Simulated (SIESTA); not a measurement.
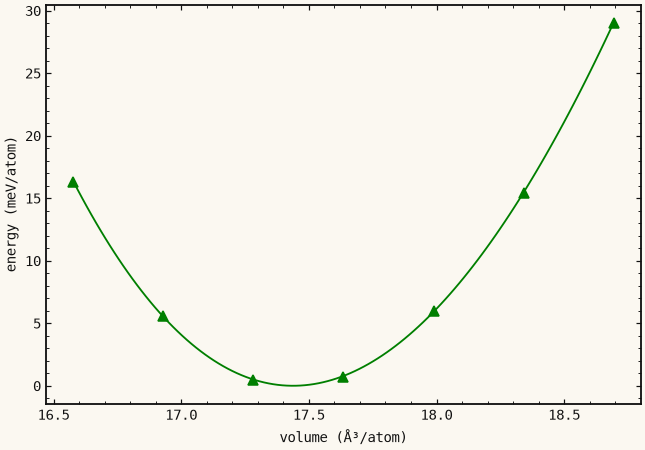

The plot gives the computed energy against volume for Ti, space group P6_3/mmc (No. 194).

The given structure:
```xyz
2
Lattice="2.9500 0.0000 0.0000 -1.4750 2.5548 0.0000 0.0000 0.0000 4.6800" Properties=species:S:1:pos:R:3 pbc="T T T"
Ti    1.4750    0.8516    3.5100
Ti    0.0000    1.7032    1.1700
```

Method: DFT in numerical atomic orbitals with pseudopotentials, no spin polarisation; energies at scaled volumes of the given cell, shape and fractions fixed, counted from the fit's minimum, third-order Birch-Murnaghan fit (SIESTA 5.4.2). Level: PBE.

k mesh 10×10×6; occupations Fermi–Dirac; smearing width 0.05 eV; potentials PseudoDojo 0.4 standard, converted to PSML, two zetas on semicore shells; program settings basis DZP, mesh cutoff 800 Ry.

From this curve and the settings, what does the calculation give for the pressure at the same points?

The pressure falls from 6.21 GPa at volume 16.58 Å³/atom to −7.06 GPa at 18.69 Å³/atom, and changes sign near 17.44 Å³/atom.

```csv
volume (Å³/atom),pressure (GPa)
16.58,6.21
16.93,3.57
17.28,1.08
17.64,-1.29
17.99,-3.38
18.34,-5.25
18.69,-7.06
```

Caveats: mulliken charges mean little with such far-reaching orbitals; the atomic fractions, and in a volume scan the shape, are frozen while scaling, which makes layered, chain and framework solids too stiff.

Timing: a run of the PBE equation of state behind this (2 atoms in its input) took 7.4 min of wall time on one thread of Arm Neoverse V2. The host was shared, so the time is rough.
